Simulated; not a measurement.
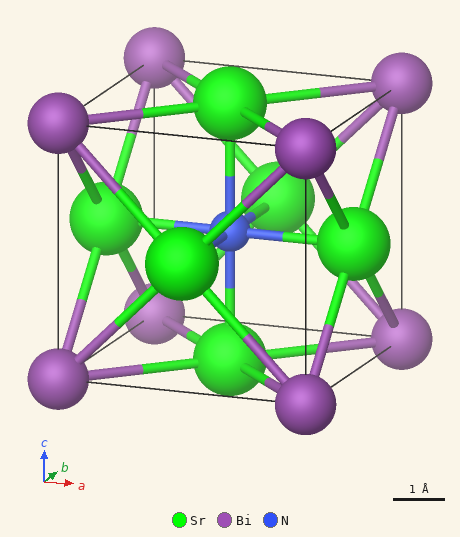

This is solid Sr3BiN (built on the database structure type) at its r2SCAN-relaxed geometry. The picture is a ball-and-stick view of the cell of the calculation, seen slightly off an axis.

Level of theory: DFT, PBE, plane waves, PAW. Set-up: plane-wave cutoff 420 eV; k-point mesh 6 × 6 × 6; occupations fermi dirac; smearing width 0.02 eV; no spin polarisation.

Change: The cell is strained by 0.0 % along c and −2.5 % across it (volume −4.9 %). The atoms were relaxed with r2SCAN under that strain, and this is a single point on that geometry.

Question: What does the calculation give for the changed structure?

Answer: Among the bonded contacts that change: Bi–Sr 3.694 → 3.603 to 3.649 Å, N–Sr 2.612 → 2.548 to 2.612 Å. The space group (tolerance 0.01 Å) goes from Pm-3m (No. 221) to P4/mmm (No. 123). It costs 19.4 meV per atom. The pressure goes from 0.7 to 3.3 GPa. The principal stresses (compression positive) are 1.8 GPa along c and 4.0 GPa across it. All forces vanish by symmetry.

The changed structure in the same view:

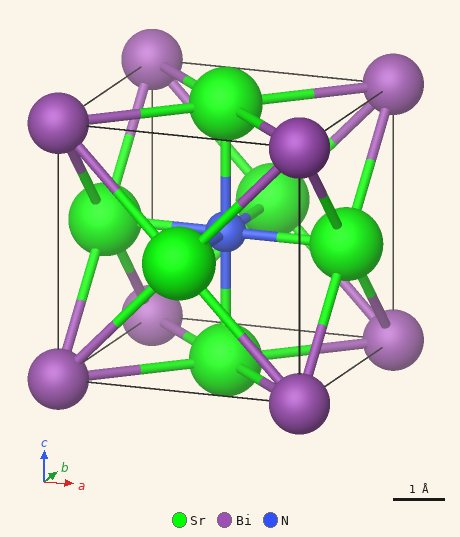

Time and hardware: of two timed runs behind this (PBE single point; inputs of 5 atoms), the shorter took 1.9 s of wall time and the longer 3.2 s, on 4 threads of Arm Neoverse V1. The hosts were shared, so the times are rough. The program was a development build.
